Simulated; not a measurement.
Consider Hf5ZrSi6O24 (cell with a defect).

```yaml
crystal:
  lattice:
    - [0.00000, 6.58202, 0.00000]
    - [6.58202, 0.00000, 0.00000]
    - [-3.29101, -3.29101, -8.94920]
  atoms:
    - { symbol: Zr, position: [0.00000, 0.00000, 0.00000] }
    - { symbol: Hf, position: [0.66662, 0.66662, 0.33325] }
    - { symbol: Hf, position: [0.33338, 0.33338, 0.66675] }
    - { symbol: Hf, position: [0.75000, 0.25000, 0.50000] }
    - { symbol: Hf, position: [0.41657, 0.91657, 0.83314] }
    - { symbol: Hf, position: [0.08343, 0.58343, 0.16686] }
    - { symbol: Si, position: [0.25000, 0.75000, 0.50000] }
    - { symbol: Si, position: [0.91657, 0.41657, 0.83314] }
    - { symbol: Si, position: [0.58343, 0.08343, 0.16686] }
    - { symbol: Si, position: [0.16693, 0.16693, 0.33386] }
    - { symbol: Si, position: [0.83307, 0.83307, 0.66614] }
    - { symbol: Si, position: [0.50000, 0.50000, 0.00000] }
    - { symbol: O, position: [0.70809, 0.89341, 0.78683] }
    - { symbol: O, position: [0.37572, 0.56058, 0.12116] }
    - { symbol: O, position: [0.04256, 0.22744, 0.45488] }
    - { symbol: O, position: [0.31056, 0.99546, 0.62112] }
    - { symbol: O, position: [0.97729, 0.66148, 0.95459] }
    - { symbol: O, position: [0.64395, 0.32882, 0.28790] }
    - { symbol: O, position: [0.31056, 0.62566, 0.62112] }
    - { symbol: O, position: [0.97729, 0.29311, 0.95459] }
    - { symbol: O, position: [0.64395, 0.95907, 0.28790] }
    - { symbol: O, position: [0.41233, 0.22744, 0.45488] }
    - { symbol: O, position: [0.07874, 0.89341, 0.78683] }
    - { symbol: O, position: [0.74544, 0.56058, 0.12116] }
    - { symbol: O, position: [0.77256, 0.58767, 0.54512] }
    - { symbol: O, position: [0.43942, 0.25456, 0.87884] }
    - { symbol: O, position: [0.10659, 0.92126, 0.21317] }
    - { symbol: O, position: [0.37434, 0.68944, 0.37888] }
    - { symbol: O, position: [0.04093, 0.35605, 0.71210] }
    - { symbol: O, position: [0.70689, 0.02271, 0.04541] }
    - { symbol: O, position: [0.00454, 0.68944, 0.37888] }
    - { symbol: O, position: [0.67118, 0.35605, 0.71210] }
    - { symbol: O, position: [0.33852, 0.02271, 0.04541] }
    - { symbol: O, position: [0.10659, 0.29191, 0.21317] }
    - { symbol: O, position: [0.77256, 0.95744, 0.54512] }
    - { symbol: O, position: [0.43942, 0.62428, 0.87884] }
```

Method: DFT PBEsol, scalar-relativistic, plane waves, PAW.

**What will maps of the valence pseudo-density and electron localisation function show?**

Hf–O (2.25 Å): ρ is about 0.49 e/Å³ halfway; the ELF peaks at about 0.85 in the valence shell of O, 0.6 Å from its nucleus, and drops to about 0.15 between the two atoms (no shared electron pair shows on this line).
Zr–O (2.26 Å): ρ at the midpoint is about 0.46 e/Å³; the ELF peaks at about 0.85 in the valence shell of O, 0.7 Å from its nucleus, and drops to about 0.15 between the two atoms: no localised pair shows between them.

**Metal or insulator at this level of theory?**

It is gapped, with a Kohn–Sham gap of 4.8 eV on the k-point mesh (the band edges may lie off the mesh, which would make the gap smaller).

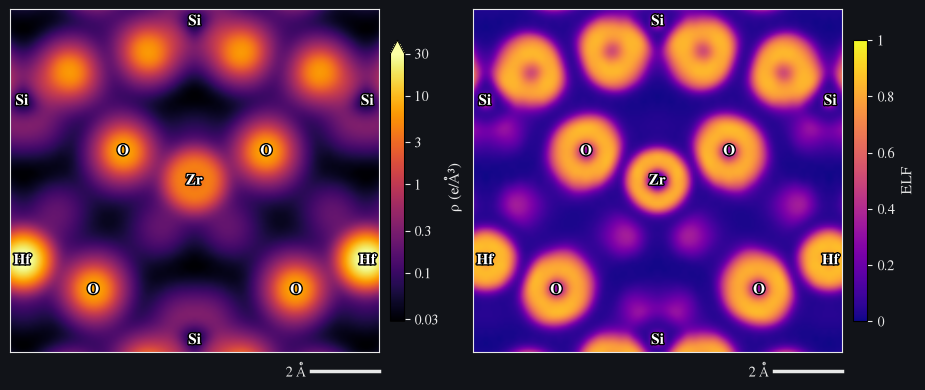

Computed valence pseudo-density and electron localisation function on the (110) plane of the calculation cell, in this order. Atoms just off the plane (O, 0.3 Å away) can leave unmarked features too.

Core electrons are frozen (PAW), and the valence fields are smoothed inside the atomic spheres.

Timing: the PBEsol relaxation behind this (36 atoms in its input) took 11 s on 8 threads of Arm Neoverse V2, with a peak memory of 1.6 GiB. The command was `dft run input.yaml --threads 8 --pin off --max-ram 16384MiB --backend cpu --events-out ev --progress --plain --runs-dir out`. The host was shared with other jobs. The program was a development build.
